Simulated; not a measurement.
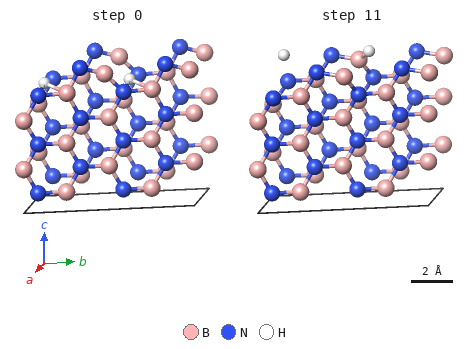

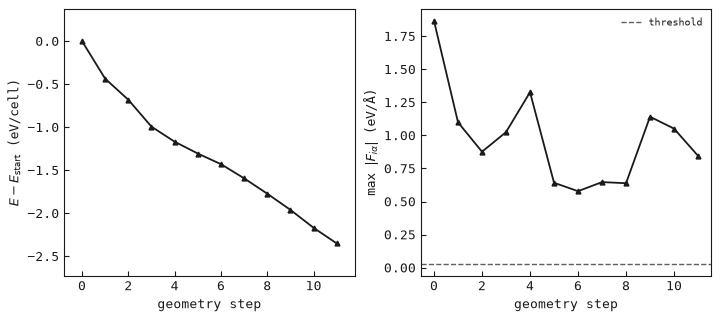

First and last geometry of a constrained relaxation of a slab of composition B$_{6}$HN$_{6}$ (cut from the R3m phase), with the history of the run. Style: ball-and-stick. Shown: the 1 × 2 repeat of the cell, outlined in the plane, without the vacuum, slightly off an axis.

Case: H put at a hollow B-N-B site. The slab is the (1 1 0) face of BN with H on it. 6 atoms are held fixed.

All numbers below come from DFT PBEsol, scalar-relativistic, plane waves, PAW. Set-up: plane-wave cutoff 420 eV; k-point mesh 8 × 7 × 1; occupations gaussian; smearing width 0.05 eV; collinear spin; dipole correction; atoms relaxed in a fixed cell; force threshold 0.03 eV/Å; at most 70 steps.

> Did the run converge, and what did it change?

The run was cut off at its time limit before the relaxation converged, so the last structure is only a point on the way. After 11 geometry steps the energy has fallen by 2.351 eV per cell of the calculation. Largest force component left free by the constraints: 1.9 eV/Å at the start, 0.85 eV/Å at the end. The atom that moves furthest is the H atom (1.44 Å at 24° to the normal (+c side)). Largest moves by element: H 1.44 Å, B 0.92 Å, N 0.38 Å. The cell stays as it was. Among the contacts that change: H–N 1.316 → 2.774 Å, B–H 2.412 → 1.205 Å, B–H 1.505 → 2.616 Å, B–N 1.301 → 1.404 Å. New near contacts form: B–H (2.41 → 1.21 Å). Bond angles that change, for instance: N–B–N 150.8° → 117.4°, B–N–B 101.7° → 114.9°, B–N–B 104.8° → 113.7°. The program noted that the starting moments weren't kept.

Limits of the set-up: the periodic images lie only 3.8 Å apart, so the values are limited by the cell's size.

Timing: the PBEsol relaxation behind this (13 atoms in its input) was stopped at its time limit after 56 min of wall time on one thread of Intel Xeon Platinum 8375C (Ice Lake), with a peak memory of 1.2 GiB. The command was `dft run input.yaml --threads 1 --pin off --max-ram 2560MiB --backend cpu --events-out ev --progress --plain --runs-dir out`. The host was shared, so the time is rough. The program was a development build.
